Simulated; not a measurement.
Sn4H6C2SeS8 (slab)

Input file:

```
crystal:
  lattice:
    - [7.3394829582, 0.0, 0.0]
    - [-3.6697414791, 6.3561786924, 0.0]
    - [0.0, 0.0, 22.9398883999]
  atoms:
    - { symbol: S, position: [0.1666666667, 0.3333333333, 0.3487375292] }
    - { symbol: S, position: [0.1666666667, 0.8333333333, 0.3487375292] }
    - { symbol: S, position: [0.6666666667, 0.3333333333, 0.3487375292] }
    - { symbol: S, position: [0.6666666667, 0.8333333333, 0.3487375292] }
    - { symbol: Sn, position: [0.0, 0.0, 0.4133292154] }
    - { symbol: Sn, position: [0.0, 0.5, 0.4133292154] }
    - { symbol: Sn, position: [0.5, 0.0, 0.4133292154] }
    - { symbol: Sn, position: [0.5, 0.5, 0.4133292154] }
    - { symbol: S, position: [0.3333333333, 0.1666666667, 0.4779253435] }
    - { symbol: S, position: [0.3333333333, 0.6666666667, 0.4779253435] }
    - { symbol: S, position: [0.8333333333, 0.1666666667, 0.4779253435] }
    - { symbol: S, position: [0.8333333333, 0.6666666667, 0.4779253435] }
    - { symbol: C, position: [0.6614536199, 1.1345737257, 0.6265747153] }
    - { symbol: Se, position: [0.5833333333, 0.9166666667, 0.5677252572] }
    - { symbol: C, position: [0.5052130468, 0.6987596076, 0.6265747153] }
    - { symbol: H, position: [0.7900893869, 1.1441415323, 0.6541947276] }
    - { symbol: H, position: [0.7165063129, 1.2881589169, 0.6046914353] }
    - { symbol: H, position: [0.5231792824, 1.0981232379, 0.6541947276] }
    - { symbol: H, position: [0.6434873843, 0.7352100954, 0.6541947276] }
    - { symbol: H, position: [0.4501603538, 0.5451744164, 0.6046914353] }
    - { symbol: H, position: [0.3765772797, 0.689191801, 0.6541947276] }
basis:
  ecutwfc: 420
kpoints:
  mp_grid: { grid: [3, 3, 1] }
hamiltonian:
  xc: pbe
  dispersion: d3bj
scf:
  occupations: { method: gaussian, width: 0.05 }
output:
  forces: true
  eigenvalues: true
  write_density: true
  write_potential: true
  elf: true
  volumetric_format: npy
relax:
  adjacent_minimum: "off"
  f_tol: 0.04
  max_steps: 100
  constraints: [{ sites: [0, 1, 2, 3] }]
efield:
  axis: 3
  dipole_correction: true
  ramp_width: 0.04
```

Command:

```sh
dft run input.yaml --threads 2 --pin off --max-ram 5120MiB --backend cpu --events-out ev --progress --plain --runs-dir out
```

The fields are those of the relaxed geometry.

Computed with DFT PBE+D3(BJ), scalar-relativistic, plane waves, PAW.

The density is the valence pseudo-density of a PAW calculation; it isn't the true density close to the nuclei.

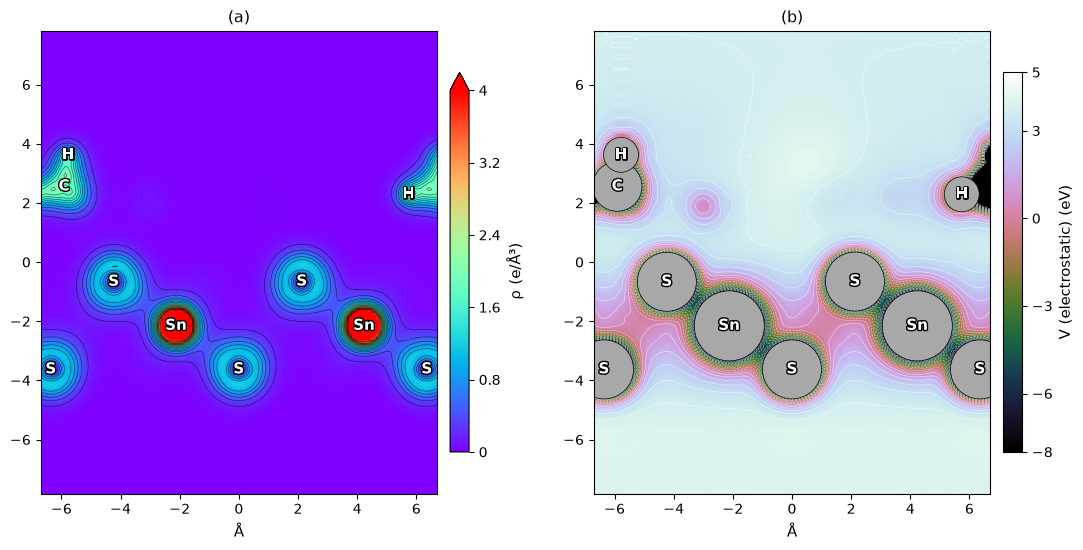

Figure 1. (a) valence charge density (pseudo); (b) electrostatic potential energy of an electron on the (110) plane of the calculation cell, a cut from vacuum to vacuum. Grey discs cover the atomic cores in the potential map.

Q: What does the map show?

A: The section cuts through S, Sn, C and H sites.
C–H (1.10 Å): the density is about 2 e/Å³ at the midpoint.
Sn–S (2.58 Å): ρ is about 0.44 e/Å³ halfway.
The density dies away to nearly zero in the vacuum.

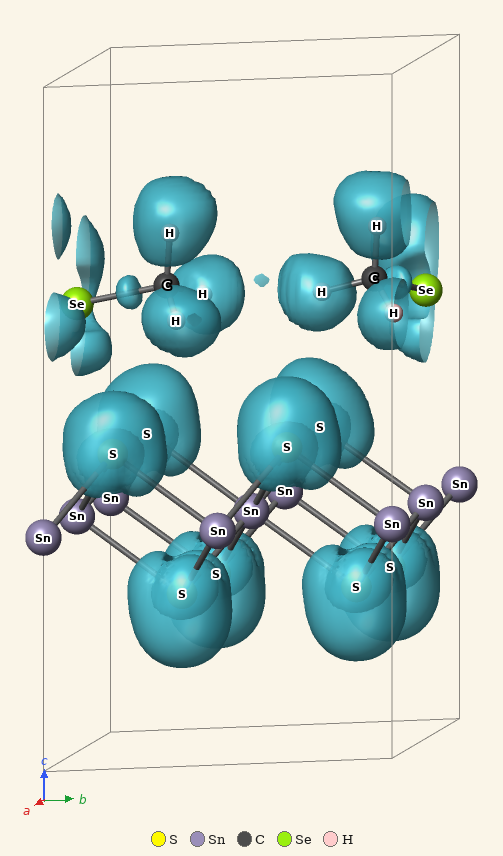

Figure 2. Isosurface of the ELF at 0.8 (cyan), seen slightly off an axis. Core shells and regions of very low density are left out. Sticks mark near contacts.

Q: Describe the localisation domains.

A: The surface consists of two regions between bonded C–Se atoms (shared pairs), six regions around hydrogen nuclei, one lobe on Se, pointing away from the bonds (lone pairs, which may merge into one lobe) and eight regions wrapped around S (the valence shell of each), counted in one cell of 21 atoms. Counts are for one cell; the picture repeats the cell along the surface. Profiles from the grid: C–H (1.10 Å): the ELF climbs to about 1 towards the hydrogen, as it does in any bond to H; an ordinary covalent bond to hydrogen. C–Se (1.96 Å): the ELF peaks at about 0.90 between the atoms, as expected for localised, covalent bonding.

Q: Does the calculation give a band gap?

A: It is gapped, with a Kohn–Sham gap of 0.49 eV at the computed k-points (the band edges may lie off the mesh, which would make the gap smaller).

The PBE+D3(BJ) relaxation behind this (21 atoms in its input) needed 25 min of wall time on 2 threads of Arm Neoverse V1, with a peak memory of 1.7 GiB. The host was shared, and the program was a development build.
